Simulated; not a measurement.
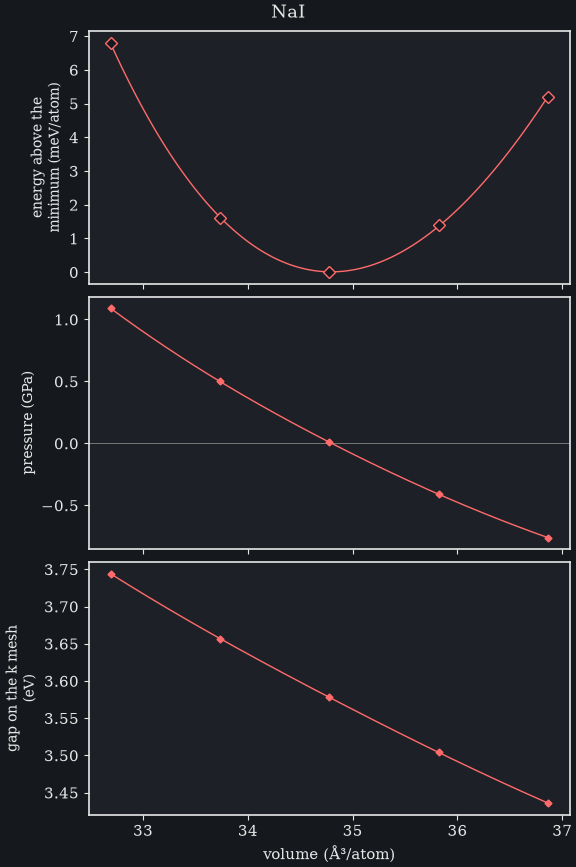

The picture above shows the energy above the minimum, pressure and gap on the k mesh against volume for NaI, space group Fm-3m (No. 225).

Starting cell:
```cif
data_structure
_symmetry_space_group_name_H-M 'P 1'
_symmetry_Int_Tables_number 1
_cell_length_a 4.6161
_cell_length_b 4.6161
_cell_length_c 4.6161
_cell_angle_alpha 60.000
_cell_angle_beta 60.000
_cell_angle_gamma 60.000
_cell_volume 69.55
loop_
_atom_site_label
_atom_site_type_symbol
_atom_site_fract_x
_atom_site_fract_y
_atom_site_fract_z
_atom_site_occupancy
Na1 Na 0.00000 0.00000 0.00000 1
I1 I 0.50000 0.50000 0.50000 1
```

Computed with an electronic-structure code: third-order Birch-Murnaghan fit to density functional energies at scaled volumes of the given relaxed cell, shape and atoms relaxed at each volume (as far as symmetry leaves them free); energies count from the fitted minimum; plane waves with PAW datasets, Γ-centred k mesh. Level: PBE, no spin polarisation.

```csv
setting,value
wave cutoff,420 eV
k mesh,6×6×6
occupations,Gaussian
smearing width,0.02 eV
```

Question: How stiff is the solid, and where is its volume at rest?

Answer: A third-order Birch–Murnaghan fit gives V0 = 34.79 Å³/atom, B0 = 15.1 GPa and B′ = 4.7.

Question: What does the pressure do across the range?

Answer: It falls from 1.09 GPa at volume 32.690 Å³/atom to −0.76 GPa at 36.863 Å³/atom, and changes sign near 34.8 Å³/atom.

Question: How does the gap on the k mesh respond?

Answer: It stays open and runs from 3.744 eV at volume 32.690 Å³/atom to 3.436 eV at 36.863 Å³/atom.

Wall times with 2 atoms in the input, where recorded: PBE single point (4 runs), 1.7 to 2.7 s each; PBE cell relaxation, 7.9 s. They ran on one thread of Arm Neoverse V1. Launch command: `dft run input.yaml --threads 1 --pin off --max-ram 2560MiB --backend cpu --events-out ev --progress --plain --runs-dir out`. The times give a sense of scale, and aren't a controlled comparison. The hosts were shared, so the times are rough. The program was a development build.
